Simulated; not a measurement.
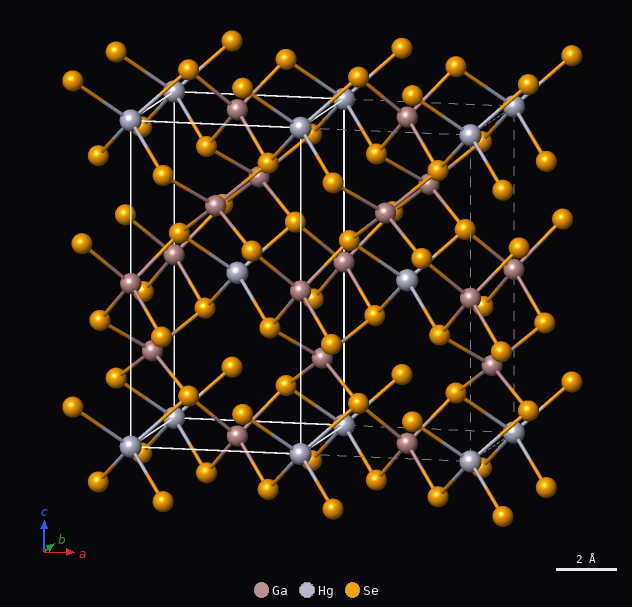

View slightly off an axis, drawn as a ball-and-stick model. The picture spans 2×1×1 cells, one conventional unit cell being drawn with solid lines. Some neighbours outside the box are added.

A stick is drawn for Ga–Se up to 3.10 Å, Hg–Se up to 3.28 Å (cut-off distances).

The composition is Ga2HgSe4.

What does the coordination shell of Hg look like?

Answer. Each Hg has four Se in a tetrahedral arrangement at about 2.7 Å.

What is Ga bonded to?

Answer. Each Ga has four Se in a distorted tetrahedral arrangement at about 2.5 Å.

How do the bonded atoms link up through the crystal?

Answer. The bonds build a three-dimensional framework.

The model was built from a structure as deposited in the Crystallography Open Database. The geometry comes from a coarse first relaxation with DFT PBE, scalar-relativistic, plane waves, PAW.

Run time: a run of the PBE cell relaxation behind this (7 atoms in its input) took 55 s (wall time) on 2 threads of Intel Xeon 6975P-C (Granite Rapids), with a peak memory of 0.77 GiB. The host was shared with other jobs. The program was a development build.
